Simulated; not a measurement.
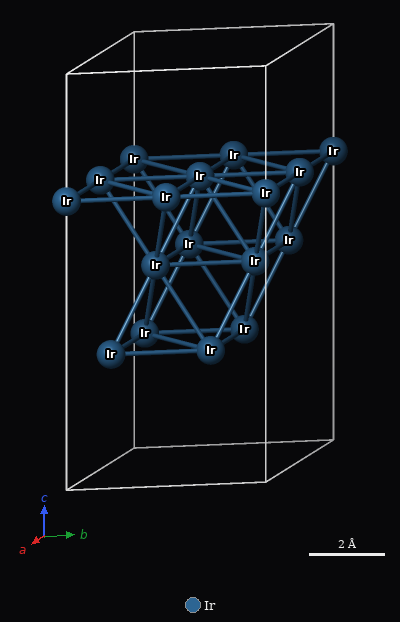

Fig. 1: The structure as given in the input (ball-and-stick view of the cell of the calculation, with the vacuum cut short, seen slightly off an axis). An atom can appear more than once, as a periodic image. Near neighbours in the periodic cell (some may lie outside the picture): Ir has 9 Ir at 2.72 Å; Ir has 12 Ir at 2.72 Å.

## Run report: Ir, geometry relaxation (part 1 of 2)

System: Ir (slab, 12 atoms in the cell).
Method: DFT PBE+D3(BJ), scalar-relativistic, plane waves, PAW, no spin polarisation.

The structure derives from an entry of the Crystallography Open Database. The input holds or restrains some coordinates. It belongs to a series of runs on one base structure; here: clean slab, lower planes held.

Input file:
```yaml
crystal:
  lattice:
    - [5.4313155574, 0.0, 0.0]
    - [-2.7156577787, 4.7036572487, 0.0]
    - [0.0, 0.0, 20.4346505826]
  atoms:
    - { symbol: Ir, position: [0.3333333333, 0.1666666667, 0.3914918911] }
    - { symbol: Ir, position: [0.3333333333, 0.6666666667, 0.3914918911] }
    - { symbol: Ir, position: [0.8333333333, 0.1666666667, 0.3914918911] }
    - { symbol: Ir, position: [0.8333333333, 0.6666666667, 0.3914918911] }
    - { symbol: Ir, position: [0.6666666667, 0.3333333333, 0.5] }
    - { symbol: Ir, position: [0.6666666667, 0.8333333333, 0.5] }
    - { symbol: Ir, position: [0.1666666667, 0.3333333333, 0.5] }
    - { symbol: Ir, position: [0.1666666667, 0.8333333333, 0.5] }
    - { symbol: Ir, position: [0.0, 0.5, 0.6085081089] }
    - { symbol: Ir, position: [0.0, 0.0, 0.6085081089] }
    - { symbol: Ir, position: [0.5, 0.5, 0.6085081089] }
    - { symbol: Ir, position: [0.5, 0.0, 0.6085081089] }
basis:
  ecutwfc: 420
kpoints:
  mp_grid: { grid: [4, 4, 1] }
hamiltonian:
  xc: pbe
  dispersion: d3bj
scf:
  occupations: { method: gaussian, width: 0.1 }
output:
  forces: true
  eigenvalues: true
  write_density: true
  write_potential: true
  elf: true
  volumetric_format: npy
relax:
  adjacent_minimum: "off"
  f_tol: 0.03
  max_steps: 70
  constraints: [{ sites: [0, 1, 2, 3] }]
efield:
  axis: 3
  dipole_correction: true
  ramp_width: 0.04
```

Hardware: 4 threads of Intel Xeon (Sapphire Rapids), 16 GiB of memory available, shared host.

Launched with:
```bash
dft run input.yaml --threads 4 --pin off --max-ram 12288MiB --backend cpu --events-out ev --progress --plain --runs-dir out
```

Output:
```
Engine: dft, x86_64-unknown-linux-gnu
Pseudopotentials: kind: paw
Pseudopotential: Ir, paw, valence charge 17, recommended cutoff 420 eV (normal), Ir.paw
Functional definition: PBE
  parameter kappa = 0.804
  parameter beta = 0.06672455060314922
  exchange = pbe_x(kappa = kappa, mu = beta*pi^2/3)
  correlation = pbe_c(beta = beta)
Crystal: 12 atoms, lattice volume = 522.045 Å³
Basis set: ecut = 420 eV, 10167 PW (Γ), exchange–correlation on 80×80×288 points (8 copies of the dense FFT grid, shifted against one another)
Bands: 123, of which v1, the nominal top of the filled ones, is band 102 counted from 1 (101 counted from 0)
Symmetry: 24 space group operations
k-points: 4 of 16 (time reversal used)
Non-local potential: Ir, projectors of the file, l = 0: 3, l = 1: 2, l = 2: 2, l = 3: 1
PAW form: soft (Blöchl's): semilocal exchange-correlation on the pseudo side does not see the compensation charge
PAW one-centre angular grid: Ir, 590 points (default); XC on 64 Gauss nodes
Initial density: superposition of atomic densities (neutral atoms: chi_scale 0, normalization atom), corrected by the library's trained network
Initial wavefunctions: pseudopotential atomic-orbital guess
Functional: x = pbe(κ = 0.804, μ = 0.2195149727645171), c = pbe(β = 0.06672455060314922)
SCF iter   1: F=—  HF=-143222.099271 eV  |F-HF|=—  |Δ(HF+E_count)|=         —  Δρ=3.89e-3  dr2=4.70e-2  ethr=1.77e-3  p=0.000 e·Å  D=6.17e-14 V/Å  ΔV_dip=-0.00 eV  dr2_dipole=6.46e-7  V_vac-E_F(+/−)=5.15/5.15 eV  ⟨swp⟩=8.2  Hψ=2132  notcnv=0  defer=6
efield: sawtooth ramp at fractional position 0.9800 (placed from the atoms, in the widest stretch of the axis that holds none; the zero of the levels goes with the place), width 0.0400; the density the first Hamiltonian is built on has a dipole p = 0.000 e·Å; the dipole correction subtracts the counter field D = 6.17e-14 V/Å, which shifts the + side's vacuum level by -0.00 eV against the − side's; the planar-averaged density in the ramp window peaks in size at 3.2e-5 e/Å³
preconditioner: auto → LDOS  [metal: Δε(μ)=0.016 eV  Ē_g=5.944 eV  σ=0.100 eV  W_gap=0.09  n_scr=98 (ndim 8)  ℏωp=16.9 eV  f_vac=0.599  D(μ)=21.01/eV (n_scr^D=178)  β→1.0]
SCF iter   2: F=—  HF=-143222.123494 eV  |F-HF|=—  |Δ(HF+E_count)|=   2.42e-2  Δρ=1.22e-3  dr2=1.05e-2  ethr=2.30e-5  p=0.000 e·Å  D=1.21e-5 V/Å  ΔV_dip=-0.00 eV  dr2_dipole=5.86e-7  V_vac-E_F(+/−)=5.32/5.32 eV  ⟨swp⟩=3.0  Hψ=1137  notcnv=0  defer=15
SCF iter   3: F=—  HF=-143222.123126 eV  |F-HF|=—  |Δ(HF+E_count)|=   3.68e-4  Δρ=5.62e-4  dr2=5.32e-3  ethr=5.14e-6  p=-0.000 e·Å  D=-3.20e-7 V/Å  ΔV_dip=0.00 eV  dr2_dipole=1.03e-6  V_vac-E_F(+/−)=5.33/5.33 eV  ⟨swp⟩=2.8  Hψ=873  notcnv=0  defer=15
SCF iter   4: F=—  HF=-143222.122493 eV  |F-HF|=—  |Δ(HF+E_count)|=   6.32e-4  Δρ=2.86e-4  dr2=1.22e-3  ethr=2.61e-6  p=-0.000 e·Å  D=-4.31e-6 V/Å  ΔV_dip=0.00 eV  dr2_dipole=1.14e-7  V_vac-E_F(+/−)=5.33/5.33 eV  ⟨swp⟩=2.0  Hψ=653  notcnv=0  defer=15
SCF iter   5: F=—  HF=-143222.122399 eV  |F-HF|=—  |Δ(HF+E_count)|=   9.45e-5  Δρ=9.04e-5  dr2=2.01e-4  ethr=5.99e-7  p=0.000 e·Å  D=6.01e-6 V/Å  ΔV_dip=-0.00 eV  dr2_dipole=9.60e-9  V_vac-E_F(+/−)=5.34/5.34 eV  ⟨swp⟩=2.2  Hψ=723  notcnv=0  defer=15
SCF iter   6: F=—  HF=-143222.122399 eV  |F-HF|=—  |Δ(HF+E_count)|=   1.76e-7  Δρ=3.20e-5  dr2=2.76e-5  ethr=9.86e-8  p=-0.000 e·Å  D=-1.09e-5 V/Å  ΔV_dip=0.00 eV  dr2_dipole=4.33e-9  V_vac-E_F(+/−)=5.34/5.34 eV  ⟨swp⟩=2.0  Hψ=628  notcnv=0  defer=15
SCF iter   7: F=-143222.122397 eV  HF=-143222.122400 eV  |F-HF|=2.47e-6  |Δ(HF+E_count)|=   1.21e-6  Δρ=1.36e-5  dr2=3.80e-6  ethr=1.10e-8  p=0.000 e·Å  D=7.46e-6 V/Å  ΔV_dip=-0.00 eV  dr2_dipole=1.35e-13  V_vac-E_F(+/−)=5.34/5.34 eV  ⟨swp⟩=21.8  Hψ=4813  notcnv=0
SCF 1 converged in 7 iterations: F = -143222.122397 eV  dr2 = 3.80e-6
  greatest PAW one-centre occupation: 1.000 electrons in one spin orbital (limit 2), on the Ir atom at site 7 (counted from 0), in its partial waves of l = 0
relax step   1: F+E_penalty+E_count = -143222.12239741 eV  Δ(F+E_penalty+E_count) = +0.000e0 eV  max|allowed force component| = 4.804e-1 eV/Å  Δτ_max = 0.0000 Å  (7 SCF iters, dr2 threshold 2.25e-5 eV, accepted)
Initial density: handed on by an earlier stage of this run
Initial wavefunctions: those handed on with the density
iter 1 solved again at ethr=1.49e-3 eV; its pass at ethr=3.10e-3 eV (dr2=3.05e0 eV) is discarded
SCF iter   1: F=—  HF=-143222.162049 eV  |F-HF|=—  |Δ(HF+E_count)|=         —  Δρ=1.32e-2  dr2=3.07e0  ethr=1.49e-3  p=0.000 e·Å  D=3.86e-6 V/Å  ΔV_dip=-0.00 eV  dr2_dipole=7.01e-1  V_vac-E_F(+/−)=5.24/5.25 eV  ⟨swp⟩=1.2  Hψ=1869  notcnv=0  defer=33
efield: sawtooth ramp at fractional position 0.9800 (handed on by an earlier solve), width 0.0400; the density the first Hamiltonian is built on has a dipole p = 0.000 e·Å; the dipole correction subtracts the counter field D = 3.86e-6 V/Å, which shifts the + side's vacuum level by -0.00 eV against the − side's; the planar-averaged density in the ramp window peaks in size at 5.7e-6 e/Å³
preconditioner: auto → LDOS  [metal: Δε(μ)=0.043 eV  Ē_g=6.209 eV  σ=0.100 eV  W_gap=0.24  n_scr=98 (ndim 8)  ℏωp=16.9 eV  f_vac=0.609  D(μ)=15.87/eV (n_scr^D=110)  β→1.0]
SCF iter   2: F=—  HF=-143222.064724 eV  |F-HF|=—  |Δ(HF+E_count)|=   9.73e-2  Δρ=3.94e-3  dr2=9.49e-2  ethr=1.49e-3  p=0.003 e·Å  D=9.37e-4 V/Å  ΔV_dip=-0.02 eV  dr2_dipole=1.20e-2  V_vac-E_F(+/−)=5.18/5.20 eV  ⟨swp⟩=2.0  Hψ=509  notcnv=0  defer=33
SCF iter   3: F=—  HF=-143222.063533 eV  |F-HF|=—  |Δ(HF+E_count)|=   1.19e-3  Δρ=1.76e-3  dr2=3.07e-2  ethr=4.65e-5  p=0.003 e·Å  D=1.16e-3 V/Å  ΔV_dip=-0.02 eV  dr2_dipole=4.01e-4  V_vac-E_F(+/−)=5.22/5.24 eV  ⟨swp⟩=2.5  Hψ=944  notcnv=0  defer=37
SCF iter   4: F=—  HF=-143222.058111 eV  |F-HF|=—  |Δ(HF+E_count)|=   5.42e-3  Δρ=7.25e-4  dr2=7.45e-3  ethr=1.51e-5  p=0.004 e·Å  D=1.24e-3 V/Å  ΔV_dip=-0.03 eV  dr2_dipole=6.44e-5  V_vac-E_F(+/−)=5.22/5.24 eV  ⟨swp⟩=2.5  Hψ=909  notcnv=0  defer=37
SCF iter   5: F=—  HF=-143222.057447 eV  |F-HF|=—  |Δ(HF+E_count)|=   6.64e-4  Δρ=2.24e-4  dr2=4.17e-4  ethr=3.65e-6  p=0.002 e·Å  D=5.67e-4 V/Å  ΔV_dip=-0.01 eV  dr2_dipole=9.03e-5  V_vac-E_F(+/−)=5.23/5.24 eV  ⟨swp⟩=2.8  Hψ=747  notcnv=0  defer=37
SCF iter   6: F=—  HF=-143222.057469 eV  |F-HF|=—  |Δ(HF+E_count)|=   2.23e-5  Δρ=8.82e-5  dr2=1.46e-4  ethr=2.04e-7  p=0.001 e·Å  D=3.03e-4 V/Å  ΔV_dip=-0.01 eV  dr2_dipole=9.43e-6  V_vac-E_F(+/−)=5.24/5.25 eV  ⟨swp⟩=2.2  Hψ=791  notcnv=0  defer=37
SCF iter   7: F=—  HF=-143222.057488 eV  |F-HF|=—  |Δ(HF+E_count)|=   1.84e-5  Δρ=5.80e-5  dr2=3.90e-5  ethr=7.16e-8  p=0.000 e·Å  D=7.16e-5 V/Å  ΔV_dip=-0.00 eV  dr2_dipole=3.27e-6  V_vac-E_F(+/−)=5.24/5.25 eV  ⟨swp⟩=2.0  Hψ=636  notcnv=0  defer=37
SCF iter   8: F=-143222.057485 eV  HF=-143222.057486 eV  |F-HF|=9.56e-7  |Δ(HF+E_count)|=   2.00e-6  Δρ=1.48e-5  dr2=2.03e-6  ethr=7.07e-9  p=-0.000 e·Å  D=-2.31e-5 V/Å  ΔV_dip=0.00 eV  dr2_dipole=1.47e-7  V_vac-E_F(+/−)=5.25/5.25 eV  ⟨swp⟩=23.2  Hψ=5045  notcnv=0
SCF 2 converged in 8 iterations: F = -143222.057485 eV  dr2 = 2.03e-6
  Residual-converged pass: ⟨swp⟩=1.0  Hψ=508  notcnv=0  max |occ|·‖R‖ = 6.9e-9 eV (tolerance 1.0e-8 eV)  dr2=2.03e-6  dr2_onsite=4.49e-8  max |Δocc| = 2.2e-10
relax step   2: F+E_penalty+E_count = -143222.05748479 eV  Δ(F+E_penalty+E_count) = +6.491e-2 eV  max|allowed force component| = 7.448e-1 eV/Å  Δτ_max = 0.1949 Å  (8 SCF iters, dr2 threshold 1.44e-5 eV, rejected (line search))
iter 1 solved again at ethr=6.01e-4 eV; its pass at ethr=3.10e-3 eV (dr2=1.23e0 eV) is discarded
SCF iter   1: F=—  HF=-143222.247902 eV  |F-HF|=—  |Δ(HF+E_count)|=         —  Δρ=7.67e-3  dr2=1.23e0  ethr=6.01e-4  p=-0.000 e·Å  D=-1.99e-5 V/Å  ΔV_dip=0.00 eV  dr2_dipole=3.06e-1  V_vac-E_F(+/−)=5.29/5.29 eV  ⟨swp⟩=1.8  Hψ=1654  notcnv=0  defer=40
efield: sawtooth ramp at fractional position 0.9800 (handed on by an earlier solve), width 0.0400; the density the first Hamiltonian is built on has a dipole p = -0.000 e·Å; the dipole correction subtracts the counter field D = -1.99e-5 V/Å, which shifts the + side's vacuum level by +0.00 eV against the − side's; the planar-averaged density in the ramp window peaks in size at 9.0e-7 e/Å³
preconditioner: auto → LDOS  [metal: Δε(μ)=0.036 eV  Ē_g=6.028 eV  σ=0.100 eV  W_gap=0.20  n_scr=98 (ndim 8)  ℏωp=16.9 eV  f_vac=0.602  D(μ)=22.41/eV (n_scr^D=204)  β→1.0]
SCF iter   2: F=—  HF=-143222.218983 eV  |F-HF|=—  |Δ(HF+E_count)|=   2.89e-2  Δρ=2.79e-3  dr2=1.53e-1  ethr=6.01e-4  p=-0.002 e·Å  D=-6.11e-4 V/Å  ΔV_dip=0.01 eV  dr2_dipole=2.76e-2  V_vac-E_F(+/−)=5.33/5.31 eV  ⟨swp⟩=2.0  Hψ=508  notcnv=0  defer=40
SCF iter   3: F=—  HF=-143222.216961 eV  |F-HF|=—  |Δ(HF+E_count)|=   2.02e-3  Δρ=1.99e-3  dr2=8.33e-2  ethr=7.48e-5  p=0.001 e·Å  D=1.91e-4 V/Å  ΔV_dip=-0.00 eV  dr2_dipole=2.09e-5  V_vac-E_F(+/−)=5.27/5.28 eV  ⟨swp⟩=3.0  Hψ=771  notcnv=0  defer=40
SCF iter   4: F=—  HF=-143222.205181 eV  |F-HF|=—  |Δ(HF+E_count)|=   1.18e-2  Δρ=8.38e-4  dr2=1.03e-2  ethr=4.08e-5  p=-0.002 e·Å  D=-6.55e-4 V/Å  ΔV_dip=0.01 eV  dr2_dipole=2.49e-6  V_vac-E_F(+/−)=5.30/5.29 eV  ⟨swp⟩=2.2  Hψ=666  notcnv=0  defer=40
SCF iter   5: F=—  HF=-143222.204356 eV  |F-HF|=—  |Δ(HF+E_count)|=   8.25e-4  Δρ=4.81e-4  dr2=4.24e-3  ethr=5.07e-6  p=-0.000 e·Å  D=-1.38e-5 V/Å  ΔV_dip=0.00 eV  dr2_dipole=1.85e-5  V_vac-E_F(+/−)=5.29/5.29 eV  ⟨swp⟩=3.0  Hψ=884  notcnv=0  defer=37
SCF iter   6: F=—  HF=-143222.204148 eV  |F-HF|=—  |Δ(HF+E_count)|=   2.08e-4  Δρ=2.15e-4  dr2=1.28e-3  ethr=2.08e-6  p=-0.000 e·Å  D=-1.50e-5 V/Å  ΔV_dip=0.00 eV  dr2_dipole=7.33e-6  V_vac-E_F(+/−)=5.29/5.29 eV  ⟨swp⟩=1.0  Hψ=449  notcnv=0  defer=37
SCF iter   7: F=—  HF=-143222.204133 eV  |F-HF|=—  |Δ(HF+E_count)|=   1.51e-5  Δρ=6.16e-5  dr2=7.81e-5  ethr=6.30e-7  p=0.000 e·Å  D=8.01e-6 V/Å  ΔV_dip=-0.00 eV  dr2_dipole=1.62e-5  V_vac-E_F(+/−)=5.29/5.29 eV  ⟨swp⟩=2.0  Hψ=605  notcnv=0  defer=37
SCF iter   8: F=—  HF=-143222.205163 eV  |F-HF|=—  |Δ(HF+E_count)|=   1.03e-3  Δρ=1.76e-5  dr2=2.53e-6  ethr=3.83e-8  p=0.000 e·Å  D=2.75e-5 V/Å  ΔV_dip=-0.00 eV  dr2_dipole=2.68e-8  V_vac-E_F(+/−)=5.29/5.29 eV  ⟨swp⟩=2.2  Hψ=692  notcnv=0  defer=37
SCF iter   9: F=—  HF=-143222.205164 eV  |F-HF|=—  |Δ(HF+E_count)|=   3.13e-7  Δρ=4.98e-6  dr2=3.64e-7  ethr=1.24e-9  p=0.000 e·Å  D=7.04e-6 V/Å  ΔV_dip=-0.00 eV  dr2_dipole=4.72e-8  V_vac-E_F(+/−)=5.29/5.29 eV  ⟨swp⟩=3.2  Hψ=913  notcnv=0  defer=37
SCF iter  10: F=-143222.205164 eV  HF=-143222.205164 eV  |F-HF|=1.26e-8  |Δ(HF+E_count)|=   3.60e-8  Δρ=1.62e-6  dr2=3.39e-8  ethr=4.90e-11  p=0.000 e·Å  D=4.71e-6 V/Å  ΔV_dip=-0.00 eV  dr2_dipole=4.57e-9  V_vac-E_F(+/−)=5.29/5.29 eV  ⟨swp⟩=20.0  Hψ=4302  notcnv=0
SCF 3 converged in 10 iterations: F = -143222.205164 eV  dr2 = 3.39e-8
relax step   3: F+E_penalty+E_count = -143222.20516356 eV  Δ(F+E_penalty+E_count) = -8.277e-2 eV  max|allowed force component| = 6.353e-2 eV/Å  Δτ_max = 0.0958 Å  (10 SCF iters, accepted)
SCF iter   1: F=—  HF=-143222.205727 eV  |F-HF|=—  |Δ(HF+E_count)|=         —  Δρ=7.23e-4  dr2=1.09e-2  ethr=5.12e-5  p=0.000 e·Å  D=4.98e-6 V/Å  ΔV_dip=-0.00 eV  dr2_dipole=2.75e-3  V_vac-E_F(+/−)=5.30/5.30 eV  ⟨swp⟩=2.0  Hψ=843  notcnv=0  defer=33
efield: sawtooth ramp at fractional position 0.9800 (handed on by an earlier solve), width 0.0400; the density the first Hamiltonian is built on has a dipole p = 0.000 e·Å; the dipole correction subtracts the counter field D = 4.98e-6 V/Å, which shifts the + side's vacuum level by -0.00 eV against the − side's; the planar-averaged density in the ramp window peaks in size at 3.7e-7 e/Å³
preconditioner: auto → LDOS  [metal: Δε(μ)=0.027 eV  Ē_g=6.021 eV  σ=0.100 eV  W_gap=0.15  n_scr=98 (ndim 8)  ℏωp=16.9 eV  f_vac=0.602  D(μ)=22.47/eV (n_scr^D=204)  β→1.0]
SCF iter   2: F=—  HF=-143222.205417 eV  |F-HF|=—  |Δ(HF+E_count)|=   3.10e-4  Δρ=2.68e-4  dr2=1.58e-3  ethr=5.35e-6  p=-0.000 e·Å  D=-6.40e-5 V/Å  ΔV_dip=0.00 eV  dr2_dipole=3.13e-4  V_vac-E_F(+/−)=5.30/5.30 eV  ⟨swp⟩=2.0  Hψ=679  notcnv=0  defer=37
SCF iter   3: F=—  HF=-143222.205371 eV  |F-HF|=—  |Δ(HF+E_count)|=   4.56e-5  Δρ=1.99e-4  dr2=7.95e-4  ethr=7.76e-7  p=0.000 e·Å  D=5.00e-5 V/Å  ΔV_dip=-0.00 eV  dr2_dipole=5.25e-7  V_vac-E_F(+/−)=5.29/5.30 eV  ⟨swp⟩=2.8  Hψ=859  notcnv=0  defer=37
SCF iter   4: F=—  HF=-143222.205258 eV  |F-HF|=—  |Δ(HF+E_count)|=   1.13e-4  Δρ=7.25e-5  dr2=8.31e-5  ethr=3.90e-7  p=-0.000 e·Å  D=-4.65e-5 V/Å  ΔV_dip=0.00 eV  dr2_dipole=2.97e-8  V_vac-E_F(+/−)=5.30/5.30 eV  ⟨swp⟩=2.2  Hψ=707  notcnv=0  defer=37
SCF iter   5: F=—  HF=-143222.206288 eV  |F-HF|=—  |Δ(HF+E_count)|=   1.03e-3  Δρ=4.47e-5  dr2=3.26e-5  ethr=4.07e-8  p=0.000 e·Å  D=3.42e-6 V/Å  ΔV_dip=-0.00 eV  dr2_dipole=3.32e-7  V_vac-E_F(+/−)=5.30/5.30 eV  ⟨swp⟩=2.5  Hψ=709  notcnv=0  defer=37
SCF iter   6: F=—  HF=-143222.206288 eV  |F-HF|=—  |Δ(HF+E_count)|=   6.83e-7  Δρ=2.10e-5  dr2=1.15e-5  ethr=1.60e-8  p=-0.000 e·Å  D=-6.72e-6 V/Å  ΔV_dip=0.00 eV  dr2_dipole=6.35e-8  V_vac-E_F(+/−)=5.30/5.30 eV  ⟨swp⟩=1.5  Hψ=464  notcnv=0  defer=37
SCF iter   7: F=—  HF=-143222.206289 eV  |F-HF|=—  |Δ(HF+E_count)|=   6.18e-7  Δρ=6.29e-6  dr2=8.71e-7  ethr=5.63e-9  p=-0.000 e·Å  D=-4.45e-6 V/Å  ΔV_dip=0.00 eV  dr2_dipole=9.91e-8  V_vac-E_F(+/−)=5.30/5.30 eV  ⟨swp⟩=2.0  Hψ=540  notcnv=0  defer=37
SCF iter   8: F=-143222.206289 eV  HF=-143222.206289 eV  |F-HF|=2.22e-8  |Δ(HF+E_count)|=   3.02e-7  Δρ=1.24e-6  dr2=1.83e-8  ethr=4.90e-11  p=0.000 e·Å  D=2.84e-7 V/Å  ΔV_dip=-0.00 eV  dr2_dipole=1.02e-9  V_vac-E_F(+/−)=5.30/5.30 eV  ⟨swp⟩=17.8  Hψ=4374  notcnv=0
SCF 4 converged in 8 iterations: F = -143222.206289 eV  dr2 = 1.83e-8
relax step   4: F+E_penalty+E_count = -143222.20628915 eV  Δ(F+E_penalty+E_count) = -1.126e-3 eV  max|allowed force component| = 2.743e-3 eV/Å  Δτ_max = 0.0093 Å  (8 SCF iters, accepted)
```

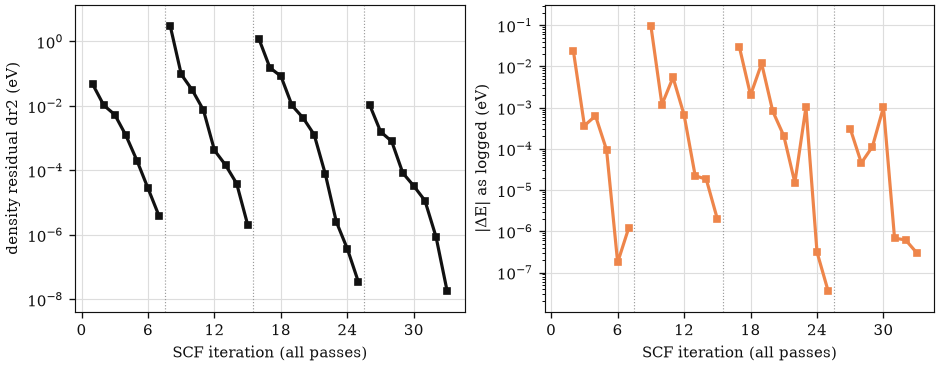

Fig. 2: Convergence of the self-consistent field: density residual dr2 and size of the energy change against the SCF iteration. The dotted lines part the SCF passes of the relaxation: geometry steps, rejected trials and re-solves on a re-selected basis. The passes take 7, 8, 10 and 8 iterations.

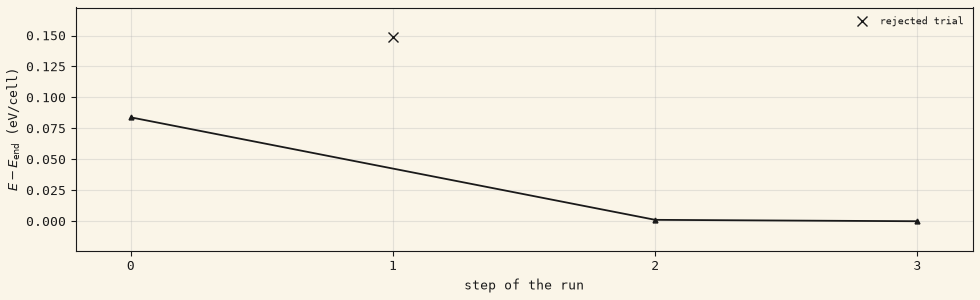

Fig. 3: Progress of the restrained relaxation, step by step (the first geometry is step 0 here and step 1 in the log).

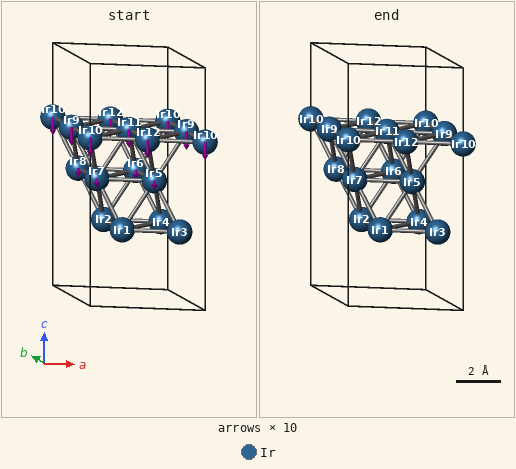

Fig. 4: Before (left) and after (right) the restrained relaxation, at one scale (ball-and-stick view of the cell of the calculation, with the vacuum cut short, seen slightly off an axis). The pink arrows give the displacements, magnified 10 times. After 3 geometry steps the energy has fallen by 83.9 meV per cell of the calculation. Largest force component: 0.48 eV/Å at the start, 0.0027 eV/Å at the end. The line search rejected the trial step at point 1 (counted from 0) and went back. The largest moves, 0.087 Å, are those of Ir9, Ir10, Ir11 and Ir12. The cell stays as it was. Distances before and after: Ir1–Ir5 2.716 → 2.680 Å. (Atoms are counted from 1 in the order of the input.)
